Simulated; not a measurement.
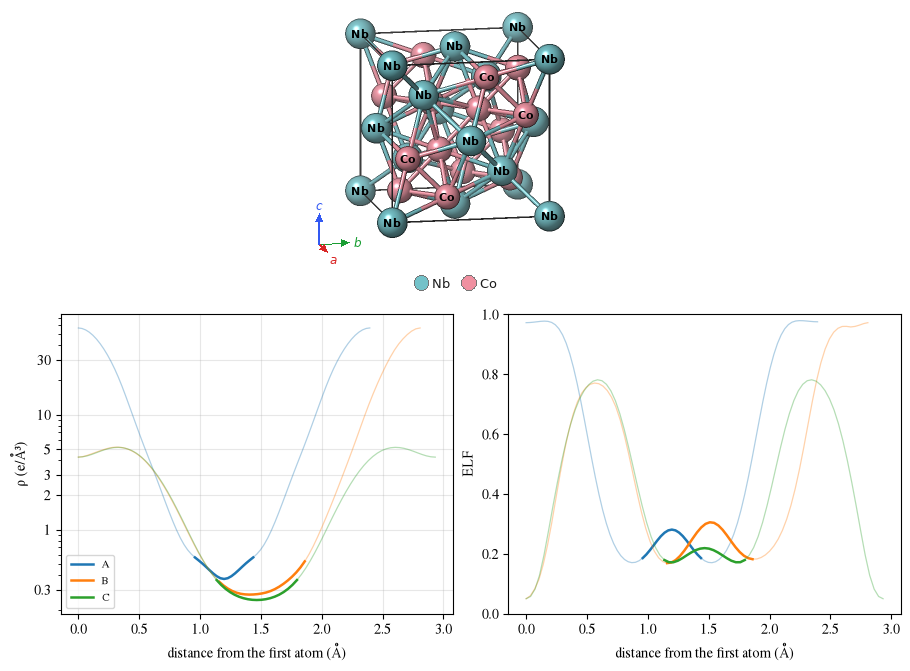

The picture shows: NbCo2. Valence electron density and ELF along straight lines between neighbouring atoms. Thin, pale parts lie inside the atomic spheres. The structure is drawn too.

Space group Fd-3m; computed pressure about −5 GPa in this cell; computed without spin polarisation.

Level of theory: DFT PBE, scalar-relativistic, plane waves, PAW.

In a PAW calculation such maps are meaningful between the atoms, not at the nuclei.

**Which curve belongs to which contact (Co–Co, Nb–Co and Nb–Nb)? The first atom named is at distance zero.**

Curve A: Co–Co (2.39 Å): ρ is about 0.37 e/Å³ halfway; the ELF is about 0.30 at the midpoint; no localised pair shows between them. Curve B: Nb–Co (2.81 Å): ρ is about 0.27 e/Å³ halfway; the ELF is about 0.25 at the midpoint (no localised pair shows between them). Curve C: Nb–Nb (2.93 Å): ρ is about 0.24 e/Å³ halfway; the ELF is about 0.20 at the midpoint (no localised pair shows between them).

Run time: a run of the PBE single point behind this (6 atoms in its input) needed 7 s on one thread of Intel Xeon Platinum 8581C (Emerald Rapids), with a peak memory of 0.5 GiB. The host was shared with other jobs. The program was a development build.
